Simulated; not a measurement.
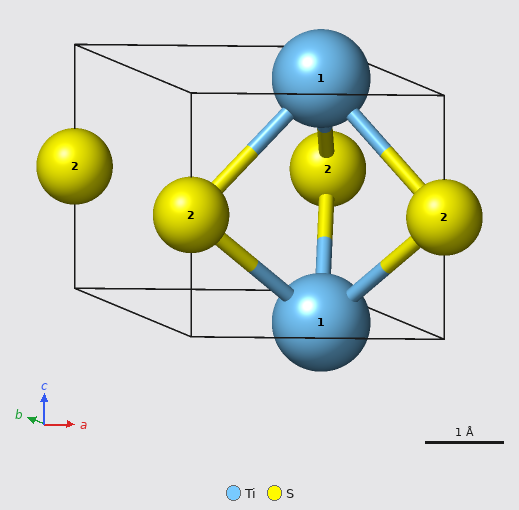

Fig. 1: The starting structure (ball-and-stick view of the cell of the calculation, seen slightly off an axis; atoms are numbered from 1 in the order of the input). Near neighbours in the crystal (not all of them lie inside the picture): Ti has 6 S at 2.48 Å; S has 6 Ti at 2.48 Å.

**Geometry relaxation of TiS**

System: TiS (P-6m2, 2 atoms in the cell).
Method: DFT PBE, scalar-relativistic, plane waves, PAW, no spin polarisation.

The structure comes from a database or a generator, so it may or may not be a known phase. Figures and captions count atoms from 1; the log counts them from 0 in places.

Log:
```
Engine: dft, x86_64-unknown-linux-gnu
Pseudopotentials: kind: paw
Pseudopotential: Ti, paw, valence charge 12, recommended cutoff 420 eV (normal), Ti.paw
Pseudopotential: S, paw, valence charge 6, recommended cutoff 420 eV (normal), S.paw
Functional definition: PBE
  parameter kappa = 0.804
  parameter beta = 0.06672455060314922
  exchange = pbe_x(kappa = kappa, mu = beta*pi^2/3)
  correlation = pbe_c(beta = beta)
Crystal: 2 atoms, lattice volume = 29.740 Å³
Basis set: ecut = 420 eV, 611 PW (Γ), exchange–correlation on 48×48×48 points (8 copies of the dense FFT grid, shifted against one another)
Bands: 13, of which v1, the nominal top of the filled ones, is band 9 counted from 1 (8 counted from 0)
Symmetry: 12 space group operations
Space group: P-6m2 (ITA 187), of the structure as read, at distance tolerance 3.1e-5 Å
k-points: 370 of 5832 (time reversal used)
Non-local potential: Ti, projectors of the file, l = 0: 3, l = 1: 2, l = 2: 3, l = 3: 1
Non-local potential: S, projectors of the file, l = 0: 2, l = 1: 2, l = 2: 2
PAW form: soft (Blöchl's): semilocal exchange-correlation on the pseudo side does not see the compensation charge
PAW one-centre angular grid: Ti, 590 points (default); XC on 64 Gauss nodes
PAW one-centre angular grid: S, 110 points (default); XC on 64 Gauss nodes
Initial density: superposition of atomic densities (neutral atoms: chi_scale 0, normalization atom), corrected by the library's trained network
Initial wavefunctions: pseudopotential atomic-orbital guess
Functional: x = pbe(κ = 0.804, μ = 0.2195149727645171), c = pbe(β = 0.06672455060314922)
SCF iter   1: F=—  HF=-3404.711561 eV  |F-HF|=—  |Δ(HF+E_count)|=         —  Δρ=6.34e-3  dr2=1.02e-2  ethr=1.77e-3  ⟨swp⟩=5.0  Hψ=25399  notcnv=0
preconditioner: auto → none  [metal: Δε(μ)=0.012 eV  Ē_g=8.084 eV  σ=0.100 eV  W_gap=0.07  n_scr=8 (ndim 8)  ℏωp=21.5 eV  f_vac=0.000  D(μ)=0.32/eV (n_scr^D=0)  sad-step TF]
SCF iter   2: F=—  HF=-3404.709794 eV  |F-HF|=—  |Δ(HF+E_count)|=   1.77e-3  Δρ=3.67e-3  dr2=3.53e-3  ethr=5.69e-5  ⟨swp⟩=1.0  Hψ=7779  notcnv=0
SCF iter   3: F=—  HF=-3404.709888 eV  |F-HF|=—  |Δ(HF+E_count)|=   9.39e-5  Δρ=3.52e-4  dr2=4.04e-5  ethr=1.96e-5  ⟨swp⟩=3.0  Hψ=7751  notcnv=0
SCF iter   4: F=—  HF=-3404.709894 eV  |F-HF|=—  |Δ(HF+E_count)|=   6.43e-6  Δρ=5.65e-5  dr2=6.98e-7  ethr=2.25e-7  ⟨swp⟩=2.2  Hψ=6365  notcnv=0
iter 5 did not close the SCF: its close was put off for the readings that it lacked (scf_convergence_deferred on its scf_iter line)
SCF iter   5: F=-3404.709895 eV  HF=-3404.709895 eV  |F-HF|=1.92e-8  |Δ(HF+E_count)|=   1.49e-7  Δρ=1.94e-5  dr2=8.77e-8  ethr=3.88e-9  ⟨swp⟩=2.0  Hψ=8144  notcnv=0
SCF iter   6: F=-3404.709895 eV  HF=-3404.709895 eV  |F-HF|=2.85e-10  |Δ(HF+E_count)|=   1.48e-8  Δρ=2.24e-6  dr2=9.74e-10  ethr=4.87e-10  ⟨swp⟩=5.3  Hψ=27038  notcnv=0
SCF 1 converged in 6 iterations: F = -3404.709895 eV  dr2 = 9.74e-10
  greatest PAW one-centre occupation: 0.999 electrons in one spin orbital (limit 2), on the Ti atom at site 0 (counted from 0), in its partial waves of l = 0
relax step   1: F+E_penalty+E_count = -3404.70989463 eV  Δ(F+E_penalty+E_count) = +0.000e0 eV  max|allowed force component| = 3.701e-17 eV/Å  Δτ_max = 0.0000 Å  P = +0.172 GPa  Ω = 29.740 Å³  (6 SCF iters, dr2 threshold 1.00e-7 eV, accepted)
Crystal: 2 atoms, lattice volume = 29.765 Å³
Initial density: handed on by an earlier stage of this run
Initial wavefunctions: those handed on with the density
iter 1 solved again at ethr=1.66e-8 eV; its pass at ethr=3.10e-3 eV (dr2=2.99e-6 eV) is discarded
SCF iter   1: F=—  HF=-3404.709910 eV  |F-HF|=—  |Δ(HF+E_count)|=         —  Δρ=8.47e-5  dr2=2.78e-6  ethr=1.66e-8  ⟨swp⟩=2.0  Hψ=29688  notcnv=0
preconditioner: auto → none  [metal: Δε(μ)=0.009 eV  Ē_g=8.032 eV  σ=0.100 eV  W_gap=0.05  n_scr=8 (ndim 8)  ℏωp=21.5 eV  f_vac=0.000  D(μ)=0.33/eV (n_scr^D=0)]
SCF iter   2: F=—  HF=-3404.709913 eV  |F-HF|=—  |Δ(HF+E_count)|=   2.71e-6  Δρ=2.65e-5  dr2=2.22e-7  ethr=1.54e-8  ⟨swp⟩=2.8  Hψ=6472  notcnv=0
iter 3 did not close the SCF: its close was put off for the readings that it lacked (scf_convergence_deferred on its scf_iter line)
SCF iter   3: F=-3404.709913 eV  HF=-3404.709913 eV  |F-HF|=3.46e-10  |Δ(HF+E_count)|=   4.87e-8  Δρ=5.47e-6  dr2=5.74e-9  ethr=1.23e-9  ⟨swp⟩=2.1  Hψ=6168  notcnv=0
iter 4 did not close the SCF: its close was put off for the readings that it lacked (scf_convergence_deferred on its scf_iter line)
SCF iter   4: F=-3404.709913 eV  HF=-3404.709913 eV  |F-HF|=7.96e-11  |Δ(HF+E_count)|=  7.97e-10  Δρ=1.00e-6  dr2=1.11e-10  ethr=3.19e-11  ⟨swp⟩=2.1  Hψ=6358  notcnv=0
iter 5 did not close the SCF: its close was put off for the readings that it lacked (scf_convergence_deferred on its scf_iter line)
SCF iter   5: F=-3404.709913 eV  HF=-3404.709913 eV  |F-HF|=3.64e-12  |Δ(HF+E_count)|=  9.69e-11  Δρ=2.42e-7  dr2=6.86e-12  ethr=1.00e-12  ⟨swp⟩=2.3  Hψ=7159  notcnv=0
SCF iter   6: F=-3404.709913 eV  HF=-3404.709913 eV  |F-HF|=4.55e-13  |Δ(HF+E_count)|=  5.46e-12  Δρ=1.65e-8  dr2=4.49e-14  ethr=1.00e-12  ⟨swp⟩=3.9  Hψ=18412  notcnv=0
SCF 2 converged in 6 iterations: F = -3404.709913 eV  dr2 = 4.49e-14
relax step   2: F+E_penalty+E_count = -3404.70991315 eV  Δ(F+E_penalty+E_count) = -1.852e-5 eV  max|allowed force component| = 1.388e-17 eV/Å  Δτ_max = 0.0000 Å  P = +0.030 GPa  Ω = 29.765 Å³  energy of the carried Pulay correction = -2.910e-6 eV  (6 SCF iters, dr2 threshold 1.85e-7 eV, accepted)
Initial wavefunctions: pseudopotential atomic-orbital guess (no wavefunctions were taken with the density)
iter 1 solved again at ethr=5.14e-8 eV; its pass at ethr=3.10e-3 eV (dr2=9.26e-6 eV) is discarded
SCF iter   1: F=—  HF=-3404.709913 eV  |F-HF|=—  |Δ(HF+E_count)|=         —  Δρ=1.17e-6  dr2=1.04e-10  ethr=5.14e-8  ⟨swp⟩=3.0  Hψ=39502  notcnv=0
eigensolver tolerance schedule: the retry pair's looser diagonalisation over-reported the residual by 89387.27 of it (diagonalisation noise at an unbounded share of the residual, at the tolerance the schedule requests for it); recorded, not acted on — ethr = c·dr2/N_el stays at c = 1.0e-1
preconditioner: auto → none  [metal: Δε(μ)=0.009 eV  Ē_g=8.031 eV  σ=0.100 eV  W_gap=0.05  n_scr=8 (ndim 8)  ℏωp=21.5 eV  f_vac=0.000  D(μ)=0.33/eV (n_scr^D=0)]
SCF iter   2: F=—  HF=-3404.709916 eV  |F-HF|=—  |Δ(HF+E_count)|=   2.84e-6  Δρ=5.49e-7  dr2=2.82e-11  ethr=1.00e-12  ⟨swp⟩=3.1  Hψ=10465  notcnv=0
iter 3 did not close the SCF: its close was put off for the readings that it lacked (scf_convergence_deferred on its scf_iter line)
SCF iter   3: F=-3404.709916 eV  HF=-3404.709916 eV  |F-HF|=2.73e-12  |Δ(HF+E_count)|=  5.46e-12  Δρ=3.43e-7  dr2=9.12e-12  ethr=1.00e-12  ⟨swp⟩=1.0  Hψ=4810  notcnv=0
iter 4 did not close the SCF: its close was put off for the readings that it lacked (scf_convergence_deferred on its scf_iter line)
SCF iter   4: F=-3404.709916 eV  HF=-3404.709916 eV  |F-HF|=1.36e-12  |Δ(HF+E_count)|=  4.55e-12  Δρ=3.34e-8  dr2=1.65e-13  ethr=1.00e-12  ⟨swp⟩=1.0  Hψ=4810  notcnv=0
iter 5 did not close the SCF: its close was put off for the readings that it lacked (scf_convergence_deferred on its scf_iter line)
SCF iter   5: F=-3404.709916 eV  HF=-3404.709916 eV  |F-HF|=9.09e-13  |Δ(HF+E_count)|=  9.09e-13  Δρ=9.58e-9  dr2=1.44e-14  ethr=1.00e-12  ⟨swp⟩=1.0  Hψ=4810  notcnv=0
iter 6 did not close the SCF: its close was put off for the readings that it lacked (scf_convergence_deferred on its scf_iter line)
SCF iter   6: F=-3404.709916 eV  HF=-3404.709916 eV  |F-HF|=0.00e0  |Δ(HF+E_count)|=  4.55e-13  Δρ=3.86e-9  dr2=2.21e-15  ethr=1.00e-12  ⟨swp⟩=1.0  Hψ=4810  notcnv=0
SCF iter   7: F=-3404.709916 eV  HF=-3404.709916 eV  |F-HF|=9.09e-13  |Δ(HF+E_count)|=  4.55e-13  Δρ=8.67e-10  dr2=1.52e-16  ethr=1.00e-12  ⟨swp⟩=2.0  Hψ=11821  notcnv=0
SCF 3 converged in 7 iterations: F = -3404.709916 eV  dr2 = 1.52e-16
relax step   3: F+E_penalty+E_count = -3404.70991559 eV  Δ(F+E_penalty+E_count) = -2.438e-6 eV  max|allowed force component| = 3.238e-17 eV/Å  Δτ_max = 0.0000 Å  P = +0.030 GPa  Ω = 29.765 Å³  stress off target by 4.58e-2 GPa  SCF on the basis re-selected at this cell (its energy is not comparable with the rows above)  (7 SCF iters)
```

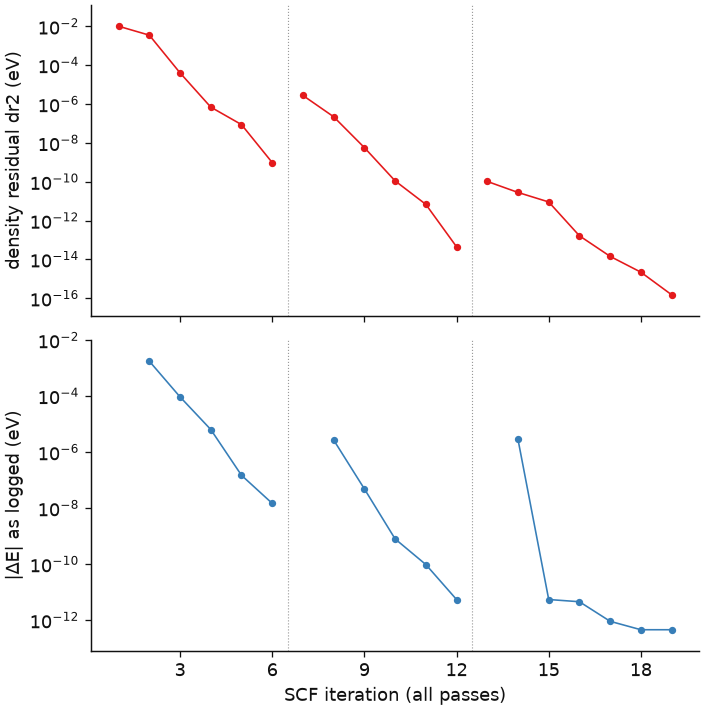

Fig. 2: Convergence of the self-consistent field: density residual dr2 and size of the energy change against the SCF iteration. The dotted lines part the SCF passes of the relaxation: geometry steps, rejected trials and re-solves on a re-selected basis. The passes take 6, 6 and 7 iterations.

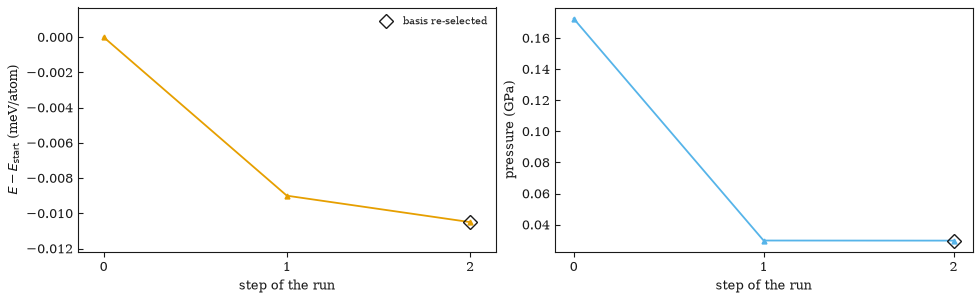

Fig. 3: Progress of the relaxation, step by step (the first geometry is step 0 here and step 1 in the log). After 1 geometry step the energy has fallen by next to nothing (0.0 meV per atom). All forces vanish by symmetry, so only the cell relaxes. Pressure: 0.17 GPa at the start and 0.03 GPa at the end. The atoms keep their places relative to the cell (all moves are under 0.005 Å). The volume changes by +0.1 %, with a = b stay at 3.267 Å, c 3.217 → 3.220 Å (+0.1 %). The space group stays P-6m2 (No. 187). A last SCF at the same geometry on a re-selected plane-wave basis shifts the energy by next to nothing (0.0 meV per atom).

```
basis re-selected at this cell: Δ(F+E_penalty+E_count) = -2.438e-6 eV, ΔP = -0.000 GPa vs the last step (what re-selecting the basis moved, of the pressure what is left beyond the Pulay correction that the steps carried, after the strain that the cell walked since its last selection, with what the two solves' SCF thresholds leave and, on support functions, any second-order correction that the steps lacked; it is no measure of the basis error at this ecutwfc). This SCF's stress stands 4.58e-2 GPa from its target on what of the cell is left free (relax.cell.stress_tol is 5.00e-2 GPa) and its largest allowed force component is 3.24e-17 eV/Å (relax.f_tol is 1.00e-2 eV/Å): within both
SCF converged after 7 iterations
Free energy (F): -3404.709916 eV
Harris-Foulkes:  -3404.709916 eV  (|F-HF|=9.09e-13)
Internal energy: -3404.708289 eV  (E = F + TS)
E sigma→0 (E₀):  -3404.709103 eV
Entropy (-TS):   -0.001626 eV (-0.813 meV/atom)
Fermi energy:    13.560107 eV
--- Per-component energies (eV) ---
  E_band       = -130.963049
  E_kinetic    = 383.596178
  E_local      = -929.391310  (includes V_loc(G=0)·N_el)
  E_nonlocal   = 35.987140
  E_hartree    = 383.728417
  E_xc         = -196.914060
  E_vxc        = -212.671149  (∫ρ·V_xc dr)
  E_paw        = -1648.060842  (= ΣΔE_a)
  E_vpaw       = -175.940863  (= ΣTr[D̂ρ^β])
  E_aug_tail   = 0.000120  (compensation charges beyond the density's cutoff)
  E_ewald      = -1433.653933
  E_smearing   = -0.001626  (= −TS)
  E_closure    = 0.000000  (closes the sum)
  Σ components = -3404.709916   (vs F -3404.709916, Δ=0.00e0)
--- Forces (eV/Å), atoms counted from 1 ---
  atom   1  Ti    -0.00000000     0.00000000     0.00000000
  atom   2  S     -0.00000000     0.00000000     0.00000000
  max |Σ_I F_I| component: 1.39e-16 eV/Å
--- Stress (GPa, compression-positive) ---
        0.045787      -0.000000       0.000000
       -0.000000       0.045787       0.000000
        0.000000       0.000000      -0.002323
  P = ⅓ Tr σ = 0.0298 GPa (0.298 kbar)
--- Band table (eV; the first three rows and the last of 370) ---
  k-point 0: bands = ["-43.6666", "-19.9879", "-19.8165", "-19.8165", "-2.1900", "10.4165", "10.4165", "10.8135", "11.4393", "14.8699", "14.8699", "16.1710", "16.1710"]
  k-point 1: bands = ["-43.6662", "-19.9936", "-19.8160", "-19.8160", "-2.1561", "10.3266", "10.4342", "10.4342", "11.8544", "14.7438", "14.7438", "16.2540", "16.2540"]
  k-point 2: bands = ["-43.6649", "-20.0100", "-19.8146", "-19.8146", "-2.0567", "9.5726", "10.4855", "10.4855", "12.4158", "14.4620", "14.4620", "16.3986", "16.3986"]
  k-point 369: bands = ["-43.6292", "-20.1135", "-19.9398", "-19.9201", "0.1423", "7.1549", "7.4055", "8.7890", "13.4234", "15.6299", "15.9104", "16.8073", "17.7397"]
--- Relaxed structure (2 steps of the walk, 2 accepted, 1 SCFs on fresh bases) ---
  F+E_penalty+E_count = -3404.70991559 eV   max|allowed force component| = 3.238e-17 eV/Å   (the final SCF, on the basis selected at the relaxed cell)
  cell:  # Å, volume = 29.7652 Å³
    - [3.2672042294533767, 2.886781049294241e-9, 0.0]
    - [-1.6336021172267137, 2.8294818606151955, 0.0]
    - [0.0, 0.0, 3.2197737838887788]
  atoms:
    - { symbol: Ti, position: [0.6666666666666666, 0.33333333333333337, 0.0] }
    - { symbol: S, position: [-9.251858607474689e-18, -1.8503717008154228e-17, 0.4999999999999999] }
```

Trajectory as extended XYZ (Å, eV, eV/Å), 3 frames, from step=1 to step=3:
```
2
Lattice="3.2672 0.0000 0.0000 -1.6336 2.8295 0.0000 0.0000 0.0000 3.2171" Properties=species:S:1:pos:R:3:forces:R:3 step=1 energy=-3404.70989 pressure_GPa=0.17
Ti    1.6336    0.9432    0.0000    0.0000   0.0000   0.0000
S     0.0000    0.0000    1.6085    0.0000   0.0000   0.0000
2
Lattice="3.2672 0.0000 0.0000 -1.6336 2.8295 0.0000 0.0000 0.0000 3.2198" Properties=species:S:1:pos:R:3:forces:R:3 step=2 energy=-3404.70991 pressure_GPa=0.03
Ti    1.6336    0.9432    0.0000    0.0000   0.0000   0.0000
S     0.0000    0.0000    1.6099    0.0000   0.0000   0.0000
2
Lattice="3.2672 0.0000 0.0000 -1.6336 2.8295 0.0000 0.0000 0.0000 3.2198" Properties=species:S:1:pos:R:3:forces:R:3 step=3 energy=-3404.70992 pressure_GPa=0.03
Ti    1.6336    0.9432    0.0000    0.0000   0.0000   0.0000
S     0.0000    0.0000    1.6099    0.0000   0.0000   0.0000
```

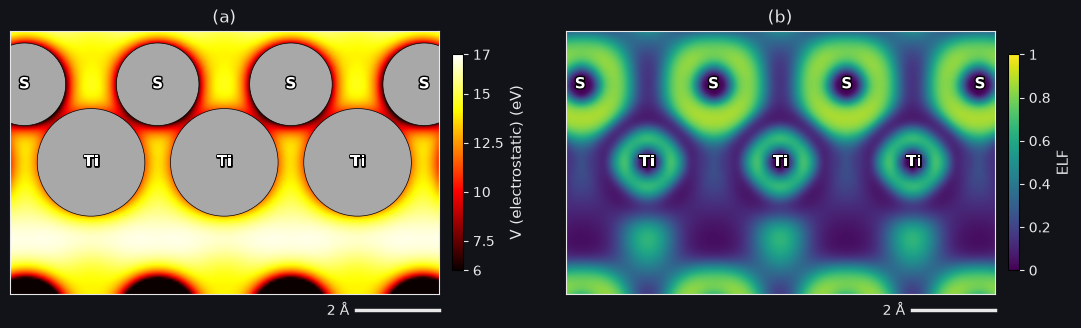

Fig. 4: (a) electrostatic potential (local pseudopotential plus Hartree) felt by an electron; (b) ELF on the (110) plane of the conventional cell. Grey discs, where drawn, cover atomic cores. Ti–S (2.48 Å): the ELF is about 0.40 at the midpoint; a polar contact without a shared pair, in a metal. The strong features right at Ti lie inside the PAW spheres (semicore, d or f shells) and say nothing about bonding. Outside the cores the potential energy rises away from the atoms and is highest about 1.9 Å from the nearest atoms; outside the discs it spans about 10 eV, and its zero is arbitrary. The fields are those of the smooth PAW valence density.

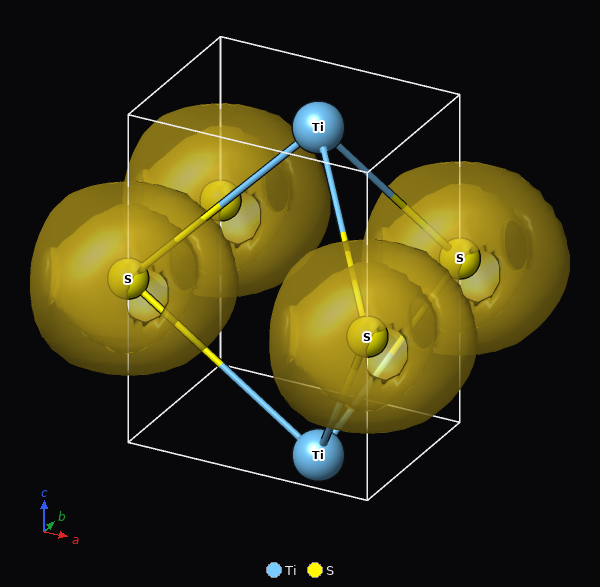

Fig. 5: Isosurface of the ELF at 0.8 (yellow), seen slightly off an axis. Only the valence region is drawn (cores and ρ < 0.01 e/Å³ removed). Sticks mark near contacts. The outline is the cell set on symmetry axes. Along the contacts the grid gives the following. Ti–S (2.48 Å): the ELF is about 0.40 at the midpoint; a polar contact without a shared pair, in a metal.

The run was set up as follows.

Input file:
```yaml
crystal:
  lattice:
    - [3.26717075, 0.0, 0.0]
    - [-1.63358538, 2.82945287, 0.0]
    - [0.0, 0.0, 3.217062]
  atoms:
    - { symbol: Ti, position: [0.66666667, 0.33333333, 0.0] }
    - { symbol: S, position: [0.0, 0.0, 0.5] }
basis:
  ecutwfc: 420
kpoints:
  mp_grid: { grid: [18, 18, 18] }
hamiltonian:
  xc: pbe
scf:
  occupations: { method: gaussian, width: 0.1 }
output:
  forces: true
  stress: true
  eigenvalues: true
  write_density: true
  write_potential: true
  elf: true
  volumetric_format: npy
relax:
  adjacent_minimum: "off"
  f_tol: 0.01
  max_steps: 80
  cell: { stress_tol: 0.05 }
```

Launched with:
```bash
dft run input.yaml --threads 1 --pin off --max-ram 2560MiB --backend cpu --events-out ev --progress --plain --runs-dir out
```

Key numbers:

| quantity | value |
| --- | --- |
| outcome | converged |
| space group (tolerance 0.01 Å) | P-6m2 (187) |
| electrons treated | 18 |
| free energy | −3404.7099 eV |
| Fermi energy | 13.560 eV |
| gap on the k-point mesh | none (metallic) |
| pressure | 0.03 GPa |
| final volume | 29.77 Å³ |
| largest force (length of the vector) at the end | under 0.001 eV/Å |
| final cell | a = 3.267 Å, b = 3.267 Å, c = 3.220 Å, α = 90.00°, β = 90.00°, γ = 120.00° |
| hardware | 1 thread of Intel Xeon @ 2.70GHz, 189 GiB of memory available, shared host |
| wall time | 58 s |
| peak memory | 0.52 GiB |
